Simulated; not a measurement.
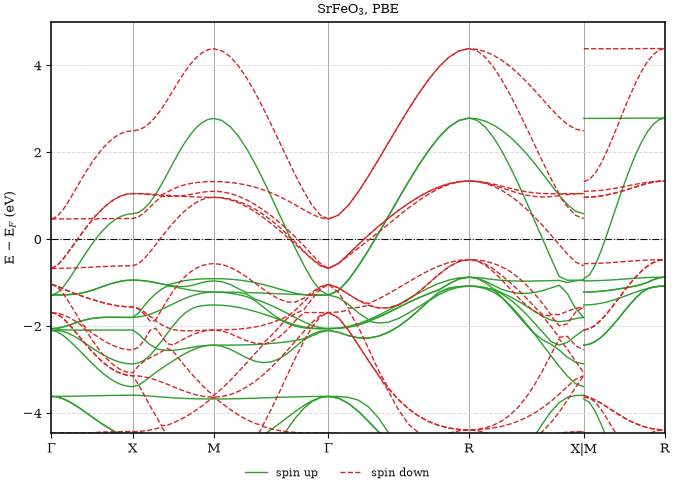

What does this figure show?

Band structure of cubic perovskite-type SrFeO₃, space group Pm-3m, 5 atoms in the cell (cubic a = 3.829 Å). PBE, built-in PAW, collinear spin, ferromagnetic start, no spin-orbit coupling, 7×7×7 k mesh, 420 eV cutoff, Fermi-Dirac smearing of 0.05 eV. Energies are counted from the Fermi level.

A metal: 2 spin-up and 3 spin-down bands cross the Fermi level along this path. Bands cross the Fermi level on every line of the path. At X the nearest levels lie 0.61 eV below and 0.48 eV above the Fermi level.

The run ends ferromagnetic, with 3.33 μB a cell. A cell with one magnetic atom can't hold antiferromagnetic order, which such compounds often take. Semilocal functionals often make such compounds metallic where correlation or magnetic order opens a gap, which also shifts bond lengths. The cell is a database's computed one.

Cost: a run of the PBE band structure behind this (5 atoms in its input) needed 11 s of wall time on one thread of Intel Xeon at 2.3 GHz, with a peak memory of 0.44 GiB. The host was shared with other jobs. The program was a development build.
